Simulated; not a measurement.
**SrTiO₃: geometry relaxation**

- system: SrTiO₃ (Pm-3m, 5 atoms in the cell)
- method: DFT r2SCAN, scalar-relativistic, plane waves, PAW, no spin polarisation

The structure derives from a Materials Project entry. Figures and captions count atoms from 1; the log counts them from 0 in places.

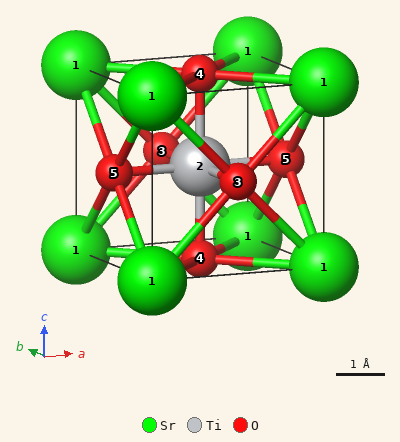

The structure as given in the input (ball-and-stick view of the cell of the calculation, seen slightly off an axis; atoms are numbered from 1 in the order of the input).

The input:
```yaml
crystal:
  lattice:
    - [3.91270131, 0.0, 0.0]
    - [0.0, 3.91270131, 0.0]
    - [0.0, 0.0, 3.91270131]
  atoms:
    - { symbol: Sr, position: [0.0, 0.0, 0.0] }
    - { symbol: Ti, position: [0.5, 0.5, 0.5] }
    - { symbol: O, position: [0.5, 0.0, 0.5] }
    - { symbol: O, position: [0.5, 0.5, 0.0] }
    - { symbol: O, position: [0.0, 0.5, 0.5] }
basis:
  ecutwfc: 500
kpoints:
  mp_grid: { grid: [8, 8, 8] }
hamiltonian:
  xc: r2scan
scf:
  occupations: { method: gaussian, width: 0.02 }
output:
  forces: true
  stress: true
  eigenvalues: true
  write_density: true
  write_potential: true
  elf: true
  volumetric_format: npy
relax:
  adjacent_minimum: "off"
  f_tol: 0.005
  max_steps: 80
  cell: { stress_tol: 0.05 }
```

Hardware: 8 threads of AMD EPYC (Zen 3), 189 GiB of memory available, shared host.

Launch command:
```bash
dft run input.yaml --threads 8 --pin off --max-ram 20480MiB --backend cpu --events-out ev --progress --plain --runs-dir out
```

The program's output:
```
Engine: dft, x86_64-unknown-linux-gnu
Pseudopotentials: kind: paw
Pseudopotential: Sr, paw, valence charge 10, recommended cutoff 500 eV (meta_gga), Sr.paw
Pseudopotential: Ti, paw, valence charge 12, recommended cutoff 500 eV (meta_gga), Ti.paw
Pseudopotential: O, paw, valence charge 6, recommended cutoff 500 eV (meta_gga), O.paw
Functional definition: r2SCAN
  parameter k0 = 0.174
  parameter k1 = 0.065
  parameter a1 = 4.9479
  exchange = r2scan_x(k0 = k0, k1 = k1, a1 = a1)
  correlation = r2scan_c
Crystal: 5 atoms, lattice volume = 59.900 Å³
Basis set: ecut = 500 eV, 1503 PW (Γ), exchange–correlation on 120×120×120 points (64 copies of the dense FFT grid, shifted against one another)
Bands: 25, of which v1, the nominal top of the filled ones, is band 20 counted from 1 (19 counted from 0)
Symmetry: 48 space group operations
Space group: Pm-3m (ITA 221), of the structure as read, at distance tolerance 3.9e-5 Å
k-points: 35 of 512
Non-local potential: Sr, projectors of the file, l = 0: 3, l = 1: 2, l = 2: 2
Non-local potential: Ti, projectors of the file, l = 0: 3, l = 1: 2, l = 2: 3, l = 3: 1
Non-local potential: O, projectors of the file, l = 0: 2, l = 1: 2, l = 2: 1
PAW form: soft (Blöchl's): semilocal exchange-correlation on the pseudo side does not see the compensation charge
PAW frozen core: Sr, regenerated for the run's functional (the file was generated under x = pbe(κ = 0.804, μ = 0.2195149727645171), c = pbe(β = 0.06672455060314922))
PAW frozen core: Ti, regenerated for the run's functional (the file was generated under x = pbe(κ = 0.804, μ = 0.2195149727645171), c = pbe(β = 0.06672455060314922))
PAW frozen core: O, regenerated for the run's functional (the file was generated under x = pbe(κ = 0.804, μ = 0.2195149727645171), c = pbe(β = 0.06672455060314922))
PAW one-centre angular grid: Sr, 302 points (default); XC on 160 Gauss nodes
PAW one-centre angular grid: Ti, 590 points (default); XC on 160 Gauss nodes
PAW one-centre angular grid: O, 302 points (default); XC on 160 Gauss nodes
Initial density: superposition of atomic densities (neutral atoms: chi_scale 0, normalization atom), corrected by the library's trained network
Initial wavefunctions: pseudopotential atomic-orbital guess
Functional: x = r2scan, c = r2scan; τ floored in thin density (d = 2e-4 eV/Å³)
SCF iter   1: F=—  HF=-7774.619151 eV  |F-HF|=—  |Δ(HF+E_count)|=         —  Δρ=2.01e-2  dr2=2.94e-1  dr2_τ=2.49e-1  ethr=1.77e-3  ⟨swp⟩=7.6  Hψ=4775  notcnv=0
preconditioner: auto → Resta (q_TF=auto, 2.551 Å⁻¹)  ε∞=4.9  [insulator: Δε(μ)=2.734 eV  Ē_g=13.331 eV  σ=0.020 eV  W_gap=1.00  n_scr=18 (ndim 8)  ℏωp=26.3 eV  f_vac=0.000  D(μ)=0.00/eV (n_scr^D=0)  ε∞_Penn≈4.9]
SCF iter   2: F=—  HF=-7774.725178 eV  |F-HF|=—  |Δ(HF+E_count)|=   1.06e-1  Δρ=9.05e-3  dr2=2.21e-2  dr2_τ=1.38e-2  ethr=7.36e-4  ⟨swp⟩=3.1  Hψ=2015  notcnv=0  defer=35
SCF iter   3: F=—  HF=-7774.723070 eV  |F-HF|=—  |Δ(HF+E_count)|=   2.11e-3  Δρ=3.48e-3  dr2=3.86e-3  dr2_τ=3.80e-4  ethr=5.52e-5  ⟨swp⟩=2.0  Hψ=1406  notcnv=0  defer=35
SCF iter   4: F=—  HF=-7774.722954 eV  |F-HF|=—  |Δ(HF+E_count)|=   1.15e-4  Δρ=1.20e-3  dr2=4.91e-4  dr2_τ=9.37e-5  ethr=9.65e-6  ⟨swp⟩=2.2  Hψ=1310  notcnv=0  defer=35
SCF iter   5: F=—  HF=-7774.722899 eV  |F-HF|=—  |Δ(HF+E_count)|=   5.52e-5  Δρ=2.34e-4  dr2=2.30e-5  dr2_τ=2.05e-6  ethr=1.23e-6  ⟨swp⟩=2.3  Hψ=1192  notcnv=0  defer=35
SCF iter   6: F=—  HF=-7774.722897 eV  |F-HF|=—  |Δ(HF+E_count)|=   1.82e-6  Δρ=6.17e-5  dr2=2.58e-6  dr2_τ=2.06e-7  ethr=5.75e-8  ⟨swp⟩=2.4  Hψ=1432  notcnv=0  defer=35
SCF iter   7: F=-7774.722897 eV  HF=-7774.722897 eV  |F-HF|=4.50e-8  |Δ(HF+E_count)|=   2.77e-7  Δρ=1.20e-5  dr2=8.75e-8  dr2_τ=1.10e-8  ethr=2.50e-10  ⟨swp⟩=14.0  Hψ=7196  notcnv=0
SCF 1 converged in 7 iterations: F = -7774.722897 eV  dr2 = 8.75e-8
  greatest PAW one-centre occupation: 1.000 electrons in one spin orbital (limit 2), on the Ti atom at site 1 (counted from 0), in its partial waves of l = 1
relax step   1: F+E_penalty+E_count = -7774.72289711 eV  Δ(F+E_penalty+E_count) = +0.000e0 eV  max|allowed force component| = 1.751e-29 eV/Å  Δτ_max = 0.0000 Å  P = -0.828 GPa  Ω = 59.900 Å³  (7 SCF iters, dr2 threshold 1.00e-7 eV, accepted)
Crystal: 5 atoms, lattice volume = 59.651 Å³
Initial density: handed on by an earlier stage of this run
Initial wavefunctions: those handed on with the density
iter 1 solved again at ethr=3.08e-7 eV; its pass at ethr=3.10e-3 eV (dr2=1.23e-4 eV) is discarded
SCF iter   1: F=—  HF=-7774.723175 eV  |F-HF|=—  |Δ(HF+E_count)|=         —  Δρ=4.63e-4  dr2=9.44e-5  dr2_τ=5.59e-4  ethr=3.08e-7  ⟨swp⟩=2.0  Hψ=4730  notcnv=0
preconditioner: auto → Resta (q_TF=auto, 2.552 Å⁻¹)  ε∞=5.1  [insulator: Δε(μ)=2.265 eV  Ē_g=12.956 eV  σ=0.020 eV  W_gap=1.00  n_scr=18 (ndim 8)  ℏωp=26.3 eV  f_vac=0.000  D(μ)=0.00/eV (n_scr^D=0)  ε∞_Penn≈5.1]
SCF iter   2: F=—  HF=-7774.723692 eV  |F-HF|=—  |Δ(HF+E_count)|=   5.17e-4  Δρ=1.67e-4  dr2=1.09e-5  dr2_τ=3.09e-6  ethr=2.36e-7  ⟨swp⟩=2.0  Hψ=1566  notcnv=0
SCF iter   3: F=—  HF=-7774.723693 eV  |F-HF|=—  |Δ(HF+E_count)|=   1.21e-6  Δρ=8.59e-5  dr2=2.81e-6  dr2_τ=2.52e-7  ethr=2.72e-8  ⟨swp⟩=2.2  Hψ=1510  notcnv=0
SCF iter   4: F=-7774.723694 eV  HF=-7774.723694 eV  |F-HF|=9.01e-8  |Δ(HF+E_count)|=   4.54e-7  Δρ=2.61e-5  dr2=2.99e-7  dr2_τ=3.97e-8  ethr=1.25e-9  ⟨swp⟩=8.1  Hψ=6489  notcnv=0
SCF 2 converged in 4 iterations: F = -7774.723694 eV  dr2 = 2.99e-7
relax step   2: F+E_penalty+E_count = -7774.72369361 eV  Δ(F+E_penalty+E_count) = -7.965e-4 eV  max|allowed force component| = 2.998e-30 eV/Å  Δτ_max = 0.0000 Å  P = -0.048 GPa  Ω = 59.651 Å³  energy of the carried Pulay correction = +1.128e-4 eV  (4 SCF iters, dr2 threshold 5.00e-7 eV, accepted)
Initial wavefunctions: pseudopotential atomic-orbital guess (no wavefunctions were taken with the density)
iter 1 solved again at ethr=2.84e-7 eV; its pass at ethr=3.10e-3 eV (dr2=1.13e-4 eV) is discarded
SCF iter   1: F=—  HF=-7774.723564 eV  |F-HF|=—  |Δ(HF+E_count)|=         —  Δρ=2.98e-5  dr2=3.10e-7  dr2_τ=1.20e-7  ethr=2.84e-7  ⟨swp⟩=3.9  Hψ=7241  notcnv=0
preconditioner: auto → Resta (q_TF=auto, 2.552 Å⁻¹)  ε∞=5.1  [insulator: Δε(μ)=2.261 eV  Ē_g=12.953 eV  σ=0.020 eV  W_gap=1.00  n_scr=18 (ndim 8)  ℏωp=26.3 eV  f_vac=0.000  D(μ)=0.00/eV (n_scr^D=0)  ε∞_Penn≈5.1]
SCF iter   2: F=—  HF=-7774.723566 eV  |F-HF|=—  |Δ(HF+E_count)|=   2.51e-6  Δρ=1.59e-5  dr2=1.05e-7  dr2_τ=2.05e-8  ethr=7.76e-10  ⟨swp⟩=2.6  Hψ=1618  notcnv=0
SCF iter   3: F=—  HF=-7774.723566 eV  |F-HF|=—  |Δ(HF+E_count)|=   9.18e-9  Δρ=9.55e-6  dr2=3.16e-8  dr2_τ=5.67e-9  ethr=2.61e-10  ⟨swp⟩=2.6  Hψ=1420  notcnv=0
SCF iter   4: F=—  HF=-7774.723566 eV  |F-HF|=—  |Δ(HF+E_count)|=   1.20e-8  Δρ=4.18e-6  dr2=5.25e-9  dr2_τ=1.05e-9  ethr=7.89e-11  ⟨swp⟩=1.0  Hψ=875  notcnv=0
SCF iter   5: F=—  HF=-7774.723566 eV  |F-HF|=—  |Δ(HF+E_count)|=   2.44e-9  Δρ=1.03e-6  dr2=3.69e-10  dr2_τ=5.80e-11  ethr=1.31e-11  ⟨swp⟩=2.3  Hψ=1420  notcnv=0
SCF iter   6: F=-7774.723566 eV  HF=-7774.723566 eV  |F-HF|=3.64e-12  |Δ(HF+E_count)|=  1.16e-10  Δρ=1.58e-7  dr2=1.17e-11  dr2_τ=1.09e-12  ethr=1.00e-12  ⟨swp⟩=5.7  Hψ=4886  notcnv=0
SCF 3 converged in 6 iterations: F = -7774.723566 eV  dr2 = 1.17e-11
relax step   3: F+E_penalty+E_count = -7774.72356614 eV  Δ(F+E_penalty+E_count) = +1.275e-4 eV  max|allowed force component| = 4.944e-30 eV/Å  Δτ_max = 0.0000 Å  P = -0.047 GPa  Ω = 59.651 Å³  stress off target by 4.68e-2 GPa  SCF on the basis re-selected at this cell (its energy is not comparable with the rows above)  (6 SCF iters)
```

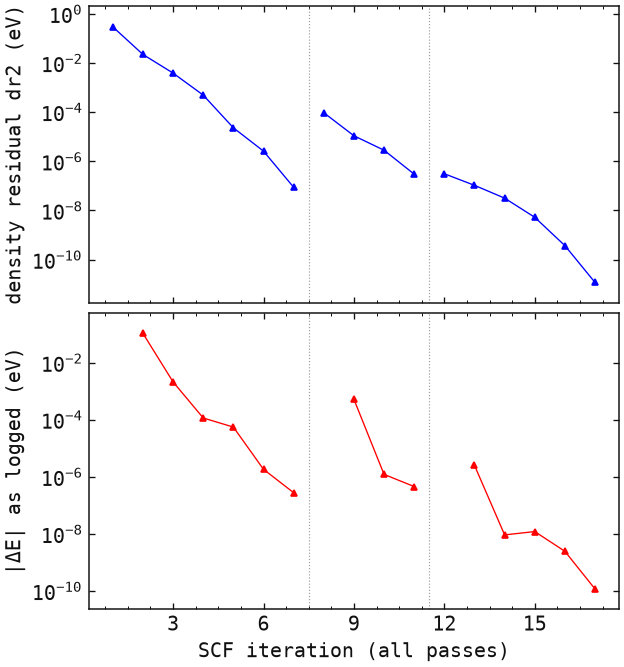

Convergence of the self-consistent field: density residual dr2 and size of the energy change against the SCF iteration. The dotted lines part the SCF passes of the relaxation: geometry steps, rejected trials and re-solves on a re-selected basis. The passes take 7, 4 and 6 iterations.

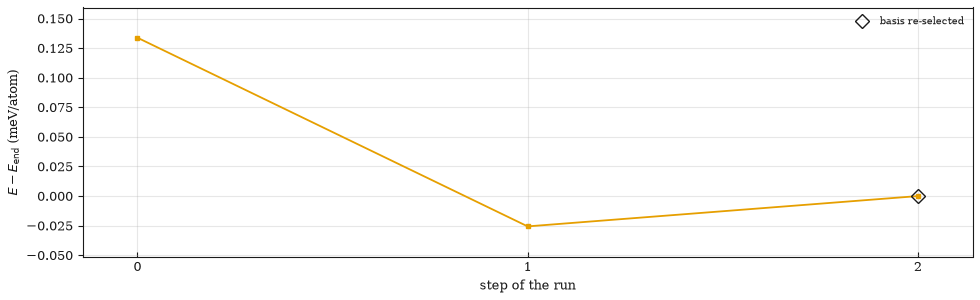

Progress of the relaxation, step by step (the first geometry is step 0 here and step 1 in the log). After 1 geometry step the energy has fallen by 0.2 meV per atom. All forces vanish by symmetry, so only the cell relaxes. Pressure: −0.83 GPa at the start and −0.05 GPa at the end. No atom moves by more than 0.005 Å relative to the cell. The volume changes by −0.4 %, with a = b = c 3.913 → 3.907 Å (−0.1 %). The space group stays Pm-3m (No. 221). A last SCF at the same geometry on a re-selected plane-wave basis shifts the energy by +0.0 meV per atom.

```
basis re-selected at this cell: Δ(F+E_penalty+E_count) = +1.275e-4 eV, ΔP = +0.001 GPa vs the last step (what re-selecting the basis moved, of the pressure what is left beyond the Pulay correction that the steps carried, after the strain that the cell walked since its last selection, with what the two solves' SCF thresholds leave and, on support functions, any second-order correction that the steps lacked; it is no measure of the basis error at this ecutwfc). This SCF's stress stands 4.68e-2 GPa from its target on what of the cell is left free (relax.cell.stress_tol is 5.00e-2 GPa) and its largest allowed force component is 4.94e-30 eV/Å (relax.f_tol is 5.00e-3 eV/Å): within both
SCF converged after 6 iterations
Free energy (F): -7774.723566 eV
Harris-Foulkes:  -7774.723566 eV  (|F-HF|=3.64e-12)
Internal energy: -7774.723566 eV  (E = F + TS)
E sigma→0 (E₀):  -7774.723566 eV
Fermi energy:    10.768165 eV
--- Per-component energies (eV) ---
  E_band       = -242.229079
  E_kinetic    = 1051.712691
  E_local      = -2384.042604  (includes V_loc(G=0)·N_el)
  E_nonlocal   = 344.406634
  E_hartree    = 834.253129
  E_xc         = -481.608023
  E_vxc        = -634.315483  (∫ρ·V_xc dr)
  E_paw        = -4249.331158  (= ΣΔE_a)
  E_vpaw       = -327.603105  (= ΣTr[D̂ρ^β])
  E_aug_tail   = 0.003488  (compensation charges beyond the density's cutoff)
  E_vtau       = 39.102986  (kinetic-family band-sum trace: ∫τ·v_τ [+ j·A + Jᵃ·Aᵃ] dr)
  E_ewald      = -2889.622406
  E_core_change = -0.495316  (= ΣΔE_core)
  E_smearing   = -0.000000  (= −TS)
  E_closure    = -0.000000  (closes the sum)
  Σ components = -7774.723566   (vs F -7774.723566, Δ=0.00e0)
--- Forces (eV/Å), atoms counted from 1 ---
  atom   1  Sr     0.00000000     0.00000000     0.00000000
  atom   2  Ti     0.00000000     0.00000000    -0.00000000
  atom   3  O      0.00000000    -0.00000000    -0.00000000
  atom   4  O     -0.00000000     0.00000000    -0.00000000
  atom   5  O      0.00000000    -0.00000000     0.00000000
  max |Σ_I F_I| component: 7.42e-30 eV/Å
--- Stress (GPa, compression-positive) ---
       -0.046772      -0.000000       0.000000
       -0.000000      -0.046772       0.000000
        0.000000       0.000000      -0.046772
  P = ⅓ Tr σ = -0.0468 GPa (-0.468 kbar)
--- Band table (eV; the first three rows and the last of 35) ---
  k-point 0: bands = ["-49.0509", "-24.2318", "-24.2318", "-24.2318", "-24.1044", "-8.7805", "-7.8211", "-7.8211", "-5.4820", "-5.4820", "-5.4820", "6.7525", "6.7525", "6.7525", "8.4267", "8.4267", "8.4267", "9.2710", "9.2710", "9.2710", "11.8986", "11.8986", "11.8986", "14.2744", "14.2744"]
  k-point 1: bands = ["-49.0507", "-24.2554", "-24.2314", "-24.2314", "-24.0886", "-8.7744", "-7.8157", "-7.8133", "-5.4750", "-5.4750", "-5.3992", "6.5461", "6.7448", "6.7448", "8.2389", "8.2389", "8.2972", "8.7998", "9.1749", "9.1749", "11.9205", "12.2319", "12.2319", "14.2775", "14.7561"]
  k-point 2: bands = ["-49.0502", "-24.3010", "-24.2303", "-24.2303", "-24.0616", "-8.8063", "-7.8029", "-7.7230", "-5.4580", "-5.4580", "-5.2163", "6.0192", "6.7326", "6.7326", "7.8220", "7.8220", "7.9620", "8.0106", "9.0267", "9.0267", "11.9743", "12.9252", "12.9252", "14.2829", "15.6438"]
  k-point 34: bands = ["-49.0468", "-24.3026", "-24.3026", "-24.3026", "-24.0433", "-7.4449", "-7.4449", "-7.4449", "-5.7405", "-5.7405", "-5.7405", "4.9304", "5.3461", "5.3461", "5.8638", "5.8638", "5.8638", "9.6377", "9.6377", "9.6377", "14.4842", "14.4842", "14.4842", "17.3204", "17.3204"]
--- Relaxed structure (2 steps of the walk, 2 accepted, 1 SCFs on fresh bases) ---
  F+E_penalty+E_count = -7774.72356614 eV   max|allowed force component| = 4.944e-30 eV/Å   (the final SCF, on the basis selected at the relaxed cell)
  cell:  # Å, volume = 59.6514 Å³
    - [3.9072701074624905, 1.5246945393065616e-34, 4.81482486096809e-35]
    - [1.5246945393065616e-34, 3.9072701074624905, 0.0]
    - [4.012354050806741e-35, -8.024708101613482e-36, 3.9072701074624905]
  atoms:
    - { symbol: Sr, position: [-2.283270906321593e-37, 3.845508894857419e-38, -6.409181491429032e-39] }
    - { symbol: Ti, position: [0.5, 0.5, 0.5] }
    - { symbol: O, position: [0.5, -2.56367259657156e-38, 0.5] }
    - { symbol: O, position: [0.5, 0.5, 9.613772237142243e-39] }
    - { symbol: O, position: [1.5221806042143644e-37, 0.5, 0.5] }
```

Trajectory as extended XYZ (Å, eV, eV/Å), 3 frames, from step=1 to step=3:
```
5
Lattice="3.9127 0.0000 0.0000 0.0000 3.9127 0.0000 0.0000 0.0000 3.9127" Properties=species:S:1:pos:R:3:forces:R:3 step=1 energy=-7774.72290 pressure_GPa=-0.83
Sr    0.0000    0.0000    0.0000    0.0000   0.0000   0.0000
Ti    1.9564    1.9564    1.9564    0.0000   0.0000   0.0000
O     1.9564    0.0000    1.9564    0.0000   0.0000   0.0000
O     1.9564    1.9564    0.0000    0.0000   0.0000   0.0000
O     0.0000    1.9564    1.9564    0.0000   0.0000   0.0000
5
Lattice="3.9073 0.0000 0.0000 0.0000 3.9073 0.0000 0.0000 0.0000 3.9073" Properties=species:S:1:pos:R:3:forces:R:3 step=2 energy=-7774.72369 pressure_GPa=-0.05
Sr    0.0000    0.0000    0.0000    0.0000   0.0000   0.0000
Ti    1.9536    1.9536    1.9536    0.0000   0.0000   0.0000
O     1.9536    0.0000    1.9536    0.0000   0.0000   0.0000
O     1.9536    1.9536    0.0000    0.0000   0.0000   0.0000
O     0.0000    1.9536    1.9536    0.0000   0.0000   0.0000
5
Lattice="3.9073 0.0000 0.0000 0.0000 3.9073 0.0000 0.0000 0.0000 3.9073" Properties=species:S:1:pos:R:3:forces:R:3 step=3 energy=-7774.72357 pressure_GPa=-0.05
Sr    0.0000    0.0000    0.0000    0.0000   0.0000   0.0000
Ti    1.9536    1.9536    1.9536    0.0000   0.0000   0.0000
O     1.9536    0.0000    1.9536    0.0000   0.0000   0.0000
O     1.9536    1.9536    0.0000    0.0000   0.0000   0.0000
O     0.0000    1.9536    1.9536    0.0000   0.0000   0.0000
```

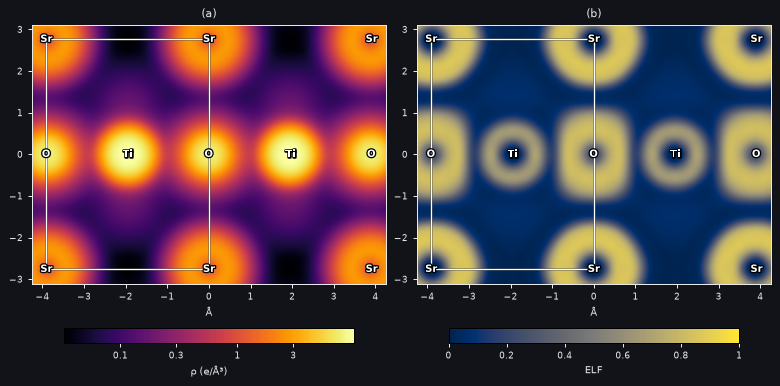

(a) valence pseudo-density; (b) ELF on the (011) plane of the conventional cell. Atoms in the plane: Sr, Ti and O. Ti–O (1.95 Å): ρ is about 0.7 e/Å³ halfway; the ELF is about 0.20 at the midpoint. Sr–O (2.76 Å): the density is about 0.14 e/Å³ at the midpoint; the ELF is about 0.05 at the midpoint, which marks ionic bonding with no shared pair. Away from the nuclei the density in this plane falls to 0.03 e/Å³ at its lowest. The strong features right at Sr and Ti lie inside the PAW spheres (semicore, d or f shells) and say nothing about bonding. The plotted fields are those of the smooth pseudo-waves, so they aren't physical inside the PAW spheres.

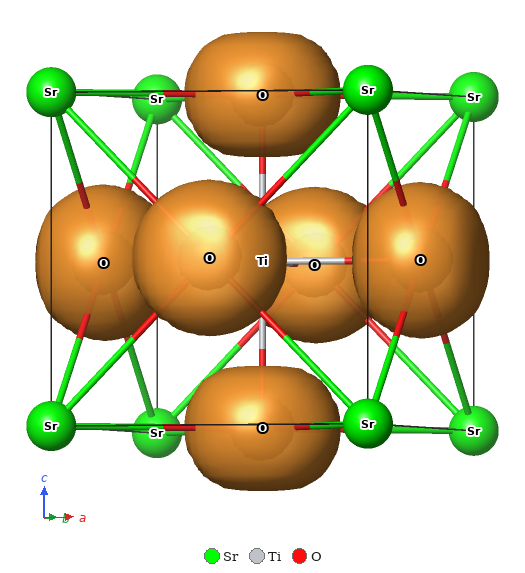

Isosurface of the electron localisation function at 0.7 (orange), seen at an oblique angle. Only the valence region is drawn (cores and ρ < 0.01 e/Å³ removed). Sticks mark near contacts. The outline is the cell set on symmetry axes. Values along some short contacts: Ti–O (1.95 Å): the ELF is about 0.20 at the midpoint. Sr–O (2.76 Å): the ELF is about 0.05 at the midpoint (a contact without a shared pair).

Key numbers:

| quantity | value |
| --- | --- |
| outcome | converged |
| space group (tolerance 0.01 Å) | Pm-3m (221) |
| electrons treated | 40 |
| free energy | −7774.7236 eV |
| Fermi energy | 10.768 eV |
| gap on the k-point mesh | 2.26 eV |
| pressure | −0.05 GPa |
| final volume | 59.65 Å³ |
| largest force (length of the vector) at the end | under 0.001 eV/Å |
| final cell | a = 3.907 Å, b = 3.907 Å, c = 3.907 Å, α = 90.00°, β = 90.00°, γ = 90.00° |
| wall time | 12 s (CPU time 52 s) |
| peak memory | 0.61 GiB |
